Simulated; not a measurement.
## NiBi (space group Cmcm, No. 63): the states at the Fermi level

```cif
data_structure
_symmetry_space_group_name_H-M 'P 1'
_symmetry_Int_Tables_number 1
_cell_length_a 4.9996
_cell_length_b 4.9996
_cell_length_c 3.7587
_cell_angle_alpha 90.000
_cell_angle_beta 90.000
_cell_angle_gamma 140.397
_cell_volume 59.89
loop_
_atom_site_label
_atom_site_type_symbol
_atom_site_fract_x
_atom_site_fract_y
_atom_site_fract_z
_atom_site_occupancy
Ni1 Ni 0.57880 0.42120 0.25000 1
Ni2 Ni 0.42120 0.57880 0.75000 1
Bi1 Bi 0.85860 0.14140 0.25000 1
Bi2 Bi 0.14140 0.85860 0.75000 1
```

Theory: DFT LDA, scalar-relativistic, plane waves, PAW; levels and slopes on a dense k mesh at the converged density. Started with collinear moments, which vanished: the result is non-magnetic and both spins have the same bands. k mesh for the levels: 20×20×18. Unrelaxed database geometry (residual pressure 30 GPa). Sheets, masses and frequencies are those of this strained cell.

### 1. The sheets

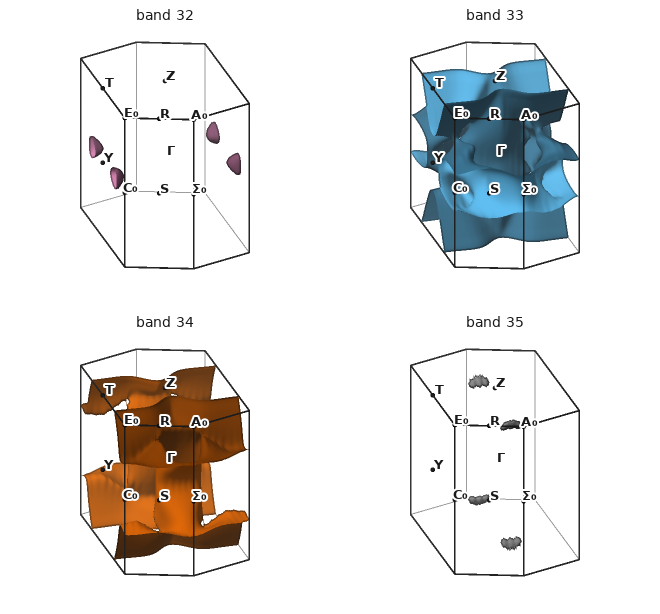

Fermi surface of this crystal. Each panel holds one band. The brighter face of a sheet looks towards empty states.

Q: Describe the Fermi surface sheet by sheet.

A: Four bands cross the Fermi level; this is a three-dimensional metal.

Band 32: two hole pockets on the Y–C₀ line (each 0.14 % of the zone).
Band 33: a sheet that is open in all directions, neither an electron nor a hole pocket (the band is filled at Y and R and empty at Γ, T, Z and S).
Band 34: an open sheet between a empty part that runs through the repeated zones in all directions and a filled one that does so in two.
Band 35: specks under 0.04 % of the zone, which the mesh doesn't resolve and which may come from the interpolation.
A pocket cut by a face of the zone is counted once with the part on the opposite face.
The shape of the surface of band 33 and band 35 changes its kind within 0.06 eV of this level, so small parts may appear, vanish, join or separate.

### 2. Weight on the atoms

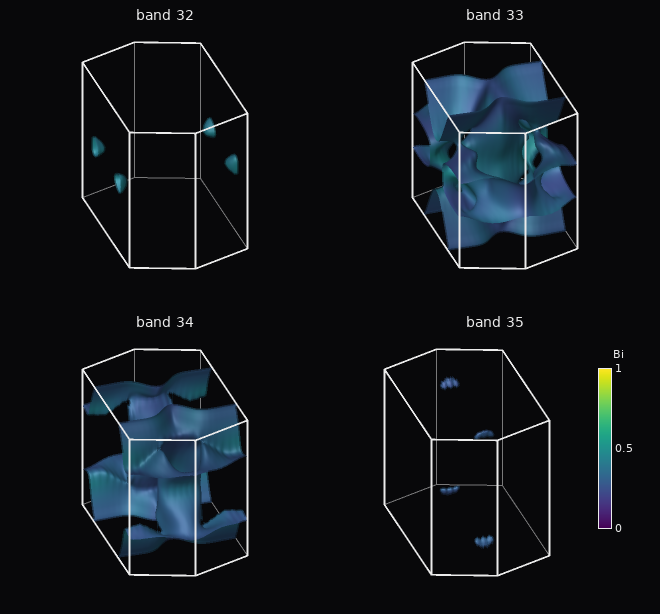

Fermi surface of this crystal, coloured by the weight of the states on Bi (Voronoi cells).

Q: How much Bi character do the sheets have, and what else?

A: Band 32: Ni (59 %) and Bi (41 %). Band 33: Ni (67 %) and Bi (33 %). Band 34: Ni (68 %) and Bi (32 %). Band 35: Ni (70 %) and Bi (30 %).

### 3. Cuts and bands

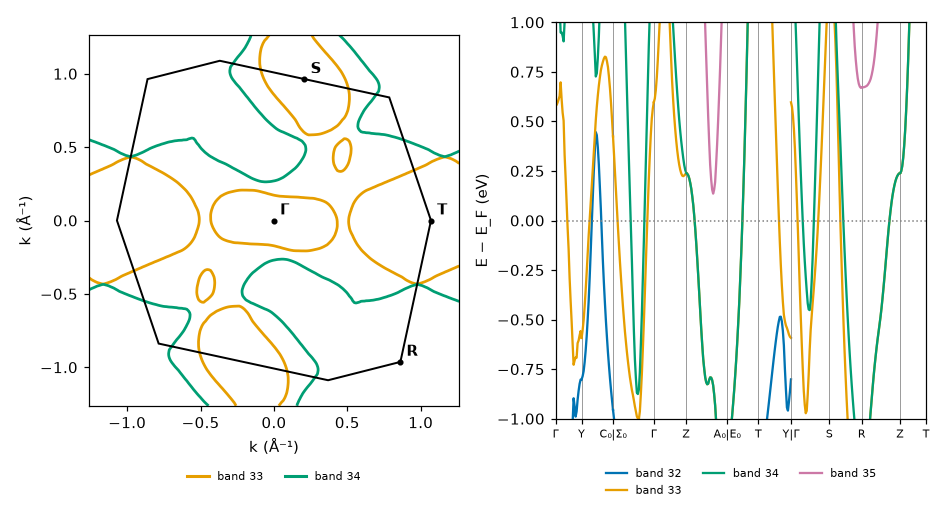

This crystal: cut through the Fermi surface in the plane through Γ, T and S, and the bands that cross the Fermi level.

Q: Give each band's level at the labelled points, in eV from the Fermi level.

A:
```csv
band,Γ,Y,T,Z,S,R
band 32,below,−0.80,below,below,below,below
band 33,+0.60,−0.59,above,+0.24,above,below
band 34,above,above,above,+0.24,above,below
band 35,above,above,above,above,above,+0.67
```

Negative values are filled states; "above" and "below" lie outside the plotted window.

Spin-orbit coupling is left out; with Bi it can split, shift or remove sheets. Necks and pockets thinner than about two mesh steps aren't resolved, so separate pockets may in truth be joined.

Time for the whole run: 12 min on 1 thread of Arm Neoverse N1, with other jobs on the host, peak memory 2.1 GiB.
